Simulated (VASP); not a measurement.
System: PtZn, space group P4/mmm, 2 atoms in the cell.

```
Pt Zn
1.0
     2.86400    0.00000    0.00000
     0.00000    2.86400    0.00000
     0.00000    0.00000    3.51000
Pt Zn
1 1
Cartesian
  0.0000 0.0000 0.0000
  1.4320 1.4320 1.7550
```

Level of theory: RPBE, VASP PAW PBE potentials, release 64 (Pt, Zn), no spin polarisation, no spin-orbit coupling, 9×9×8 k mesh, 520 eV cutoff, Fermi-Dirac smearing of 0.05 eV; code VASP 6.6.1.

What does the calculation give for the electronic structure? The path is Γ–X–M–Γ–Z–R–A–Z|X–R|M–A.

A metal: 3 bands cross the Fermi level along this path. Bands cross the Fermi level on Γ–Z, R–A, A–Z, X–R and M–A, and not on Γ–X, X–M, M–Γ and Z–R. At A the nearest levels lie 1.32 eV below and 0.17 eV above the Fermi level.

The PAW data sets were made with another functional. Spin-orbit coupling is left out, which matters for Pt. The cell is at 7 GPa in this functional.

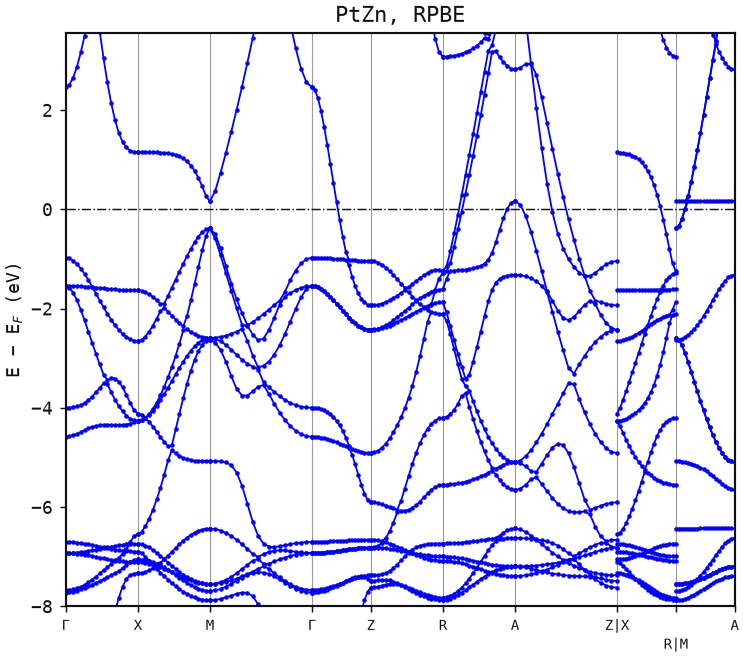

Band structure. Energies are counted from the Fermi level.

The RPBE band structure behind this (2 atoms in its input) took 2.1 min on one MPI rank of AMD EPYC 7571. Launch command: `mpirun -np 1 vasp_std > vasp.out`. The host was shared, so the time is rough.
